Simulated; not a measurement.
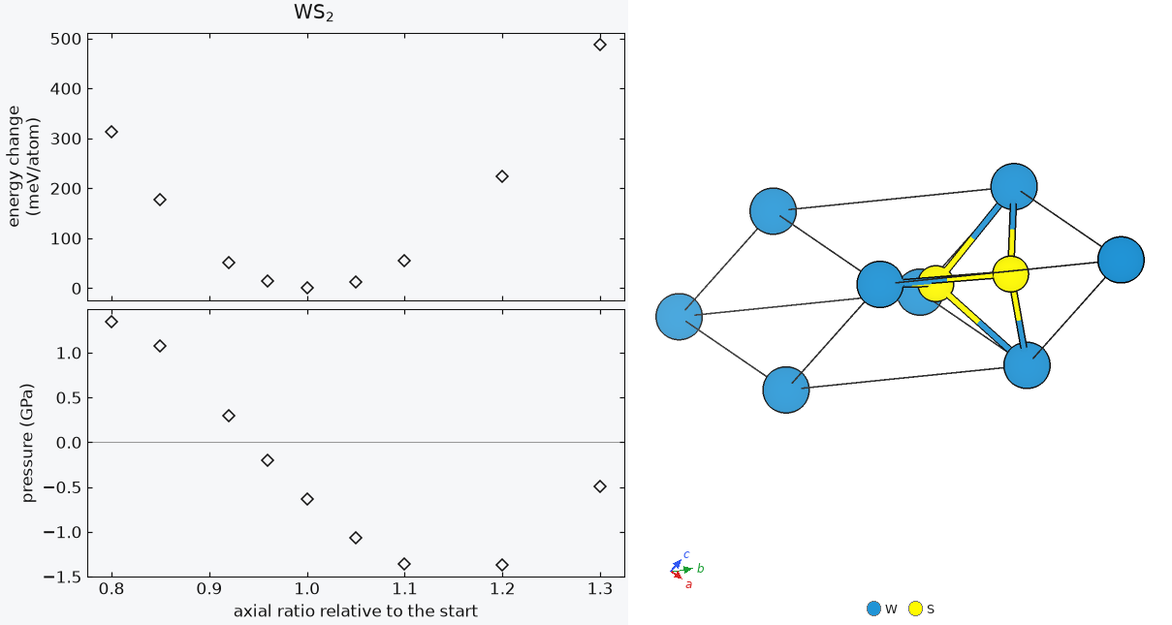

**Figure.** Energy change and pressure against relative axial ratio for WS₂, space group R3m (No. 160). The cell is drawn beside the plot.

The energy change is 313 meV/atom at relative axial ratio 0.80 and 487 meV/atom at 1.30; the lowest computed point is at relative axial ratio 1.00 (0 meV/atom). The pressure goes from 1.349 GPa at relative axial ratio 0.80 to −0.496 GPa at 1.30, not monotonically, with a low of −1.365 GPa at 1.20, and changes sign near 0.94.

Computed with an electronic-structure code: deformation of a crystal at fixed volume, lengths along the axis scaled against those across it, fractional coordinates fixed, by plane-wave density functional theory with PAW datasets, free energies less that of the undisturbed cell, pressure positive in compression; scalar-relativistic. Level: PBEsol, no spin polarisation.

wave cutoff 650 eV; k mesh 12×12×12; occupations Gaussian; smearing width 0.05 eV; k shift (0, 0, 0) (mesh steps); start as given; path axial; axis direction (0, 0, 1) (Cartesian unit vector).

Structure:
```xyz
3
Lattice="1.5790 0.9116 6.1633 -1.5790 0.9116 6.1633 0.0000 -1.8233 6.1633" Properties=species:S:1:pos:R:3 pbc="T T T"
W     0.0000    0.0000    0.0000
S     0.0000    0.0000   13.8730
S     0.0000    0.0000   10.7427
```

Limits of the calculation: gap closes along the scan on a mesh chosen for the insulator; reference crystal is not relaxed; the atomic fractions, and in a volume scan the shape, are frozen while scaling, which makes layered, chain and framework solids too stiff.

Timing: 9 of the runs behind this (PBEsol single point; inputs of 3 atoms) needed 33 to 54 s of wall time each (median 40 s), on one thread of Arm Neoverse V1. Launch command: `dft run input.yaml --threads 1 --pin off --max-ram 2560MiB --backend cpu --events-out ev --progress --plain --runs-dir out`. The hosts were shared with other jobs. The program was a development build.
